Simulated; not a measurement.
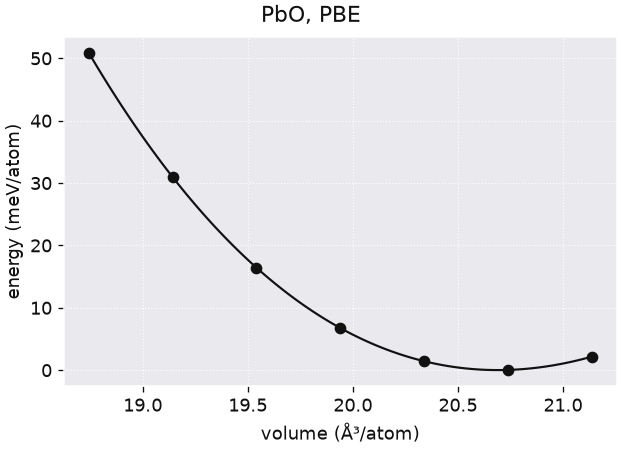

The plot gives the computed energy against volume for PbO, space group P4/nmm (No. 129).

Cell as given: a = 3.990 Å, b = 3.990 Å, c = 5.010 Å, α = 90.00°, β = 90.00°, γ = 90.00°; 4 atoms.

Computed with an electronic-structure code: plane-wave DFT, no spin polarisation; energies at scaled volumes of the given cell, shape and fractions fixed, counted from the fit's minimum, third-order Birch-Murnaghan fit. Level: PBE.

- k mesh: 7×7×6
- occupations: Fermi–Dirac
- smearing width: 0.05 eV
- potentials: built-in PAW
- wave cutoff: 420 eV
- density cutoff: 1680 eV

This calculation gives: equilibrium volume 20.69 Å³/atom and bulk modulus 74.3 GPa.

Now the level changes from PBE to LDA. What happens?

The equilibrium volume falls from 20.69 to 19.10 Å³/atom (−7.7 %) and the bulk modulus rises from 74.3 to 92.3 GPa (+24 %). As usual, the local density approximation binds more tightly than this gradient-corrected functional.

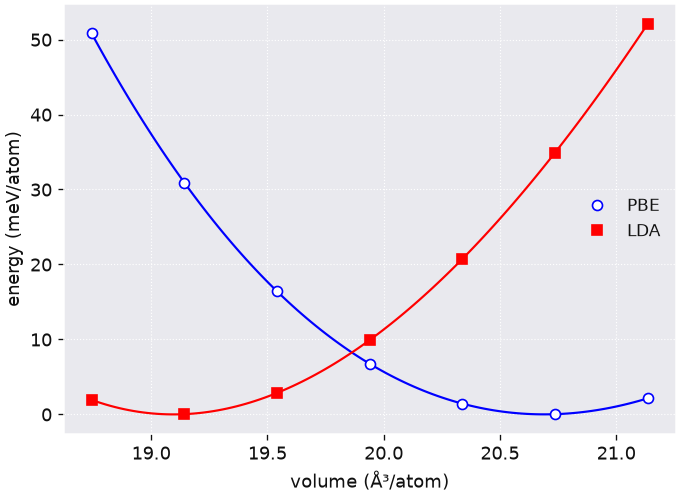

The two results together.

For both, limits of the calculation: spin-orbit coupling left out, heavy elements; shape and atomic fractions are frozen while scaling, which makes layered, chain and framework solids too stiff.

V0 and the bulk modulus come from third-order Birch–Murnaghan fits.

Wall times with 4 atoms in the input: PBE single point (7 runs), 1.4 to 1.9 s each; LDA single point (7 runs), 1.4 to 1.9 s each; PBE equation of state, 11 s; LDA equation of state, 11 s. They ran on 2 threads of Intel Xeon Platinum 8488C (Sapphire Rapids). Each time covers all that its run computed. The hosts were shared, so the times are rough. The program was a development build.
